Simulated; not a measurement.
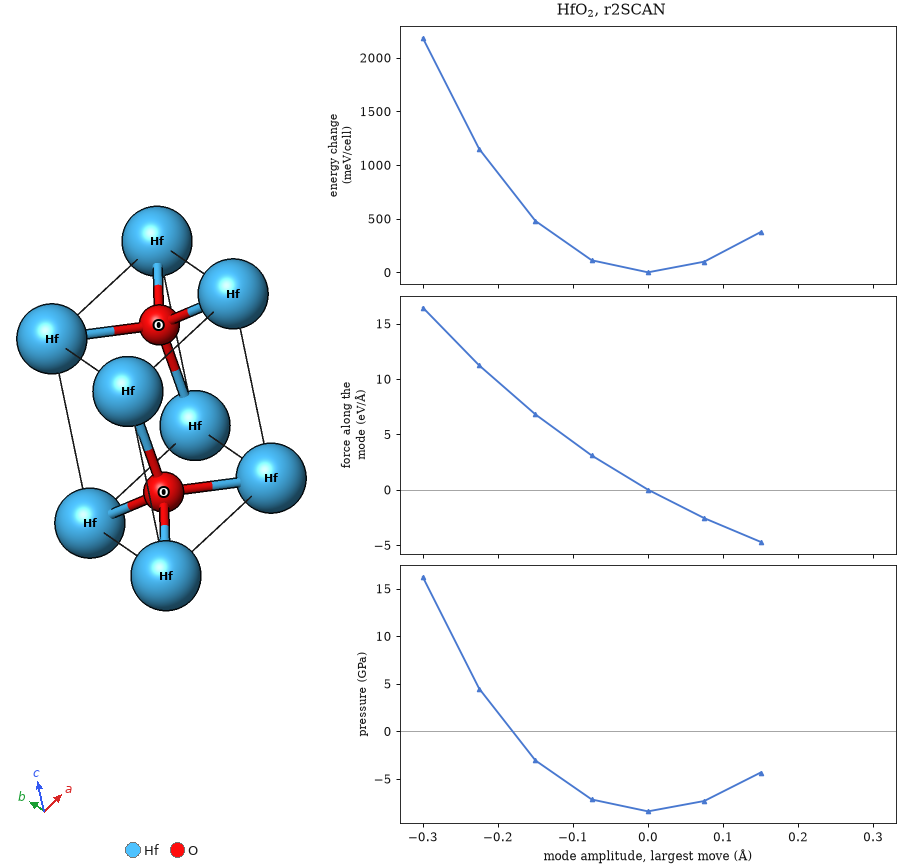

The plot gives the computed energy change, force along the mode and pressure against mode amplitude for HfO₂, space group Fm-3m (No. 225). The cell is drawn beside the plot.

Starting cell:
```yaml
crystal:
  lattice:
    - [0.00000, 2.55750, 2.55750]
    - [2.55750, 0.00000, 2.55750]
    - [2.55750, 2.55750, 0.00000]
  atoms:
    - { symbol: Hf, position: [0.00000, 0.00000, 0.00000] }
    - { symbol: O, position: [0.25000, 0.25000, 0.25000] }
    - { symbol: O, position: [0.75000, 0.75000, 0.75000] }
```

Displacement pattern for amplitude 1 (x, y, z for each atom, in the order of the cell):
```
atom      x      y      z
 Hf1   0.00   0.00   0.00
  O2   0.58   0.58   0.58
  O3  -0.58  -0.58  -0.58
```

Computed with an electronic-structure code: a normal mode of the cell frozen into a crystal at growing amplitude, by plane-wave density functional theory with PAW datasets, free energies less that of the undisturbed cell, pressure positive in compression; scalar-relativistic. Level: r2SCAN, no spin polarisation.

- wave cutoff: 500 eV
- k mesh: 8×8×8
- occupations: Gaussian
- smearing width: 0.05 eV
- k shift: (0, 0, 0) (mesh steps)
- start: as given

The points at mode amplitude 0.2250 Å, 0.2625 Å and 0.3000 Å are left out of the plot. What values does the calculation give there?

```
mode amplitude, largest move (Å)  energy change (meV/cell)  force along the mode (eV/Å)  pressure (GPa)
                          0.2250                     796.0                         -6.5             0.1
                          0.2625                    1052.2                         -7.2             2.7
                          0.3000                    1333.7                         -7.8             5.6
```

Keep in mind: reference crystal is not relaxed.

Cost: 10 of the runs behind this (r2SCAN single point; inputs of 3 atoms) took 2.3 to 4 s of wall time each (median 2.9 s), on 1 to 2 threads of Arm Neoverse V1 or virtual AMD Turin (Zen 5). Launch command of the longest: `dft run input.yaml --threads 1 --pin off --max-ram 2560MiB --backend cpu --events-out ev --progress --plain --runs-dir out`. The hosts were shared with other jobs. The program was a development build.
